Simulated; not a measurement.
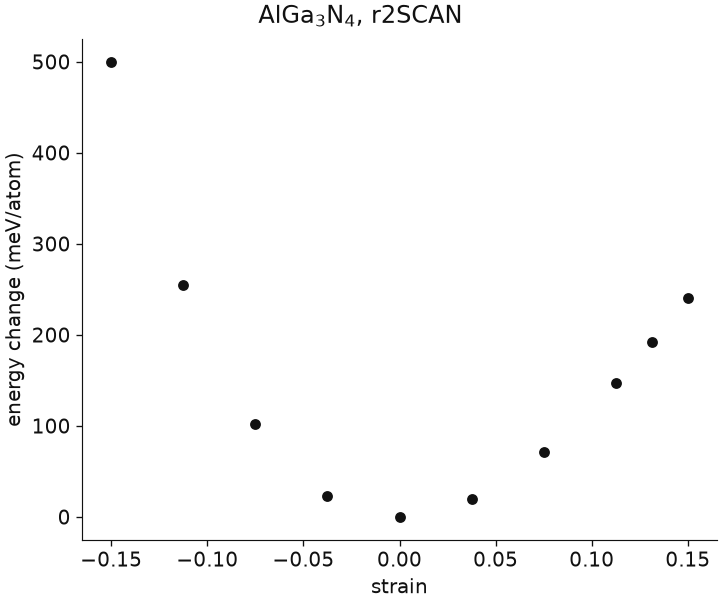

Energy change against strain for AlGa₃N₄, space group Pm (No. 6).

The energy rises on both sides of the starting structure, which is therefore the lowest of these points. The energy change is 500 meV/atom at strain −0.1500 and 240 meV/atom at 0.1500; the lowest computed point is at strain 0.0000 (0 meV/atom), and no other minimum shows. The slope of stress against strain at the start, which at zero pressure is the clamped-ion constant C33, is 435 GPa. The tensile stress at start is 0.003 GPa.

Calculation: homogeneous strain of a crystal along one Voigt pattern with engineering shear, fractional coordinates fixed, by plane-wave density functional theory with PAW datasets, free energies less that of the undisturbed cell; scalar-relativistic. Level: r2SCAN, no spin polarisation.

```json
{"setting": "wave cutoff", "value": "500 eV"}
{"setting": "k mesh", "value": "6×8×4"}
{"setting": "occupations", "value": "Gaussian"}
{"setting": "smearing width", "value": "0.05 eV"}
{"setting": "k shift", "value": "(0, 0, 0) (mesh steps)"}
{"setting": "start", "value": "relaxed"}
{"setting": "strain pattern", "value": "(0, 0, 1, 0, 0, 0) (xx yy zz yz xz xy with engineering shear)"}
```

Structure:
```
CELL_PARAMETERS angstrom
5.13892 0.00000 0.00002
0.00000 3.16341 0.00000
-0.00369 0.00000 5.47699
ATOMIC_POSITIONS crystal
Al 0.00058 0.50000 0.66730
Ga 0.49917 0.50000 0.33506
Ga 0.49925 0.00000 0.83146
Ga 0.99986 0.00000 0.16619
N 0.11941 0.50000 0.34060
N 0.11733 0.00000 0.82593
N 0.62024 0.00000 0.16619
N 0.63175 0.50000 0.66727
```

Run times: 10 of the runs behind this (r2SCAN single point; inputs of 8 atoms) needed 6.6 to 28 s of wall time each (median 19 s), on 2 threads of AMD EPYC 9R45 (Zen 5) or virtual AMD Turin (Zen 5). Launch command: `dft run input.yaml --threads 2 --pin off --max-ram 5120MiB --backend cpu --events-out ev --progress --plain --runs-dir out`. The hosts were shared with other jobs. The program was a development build.
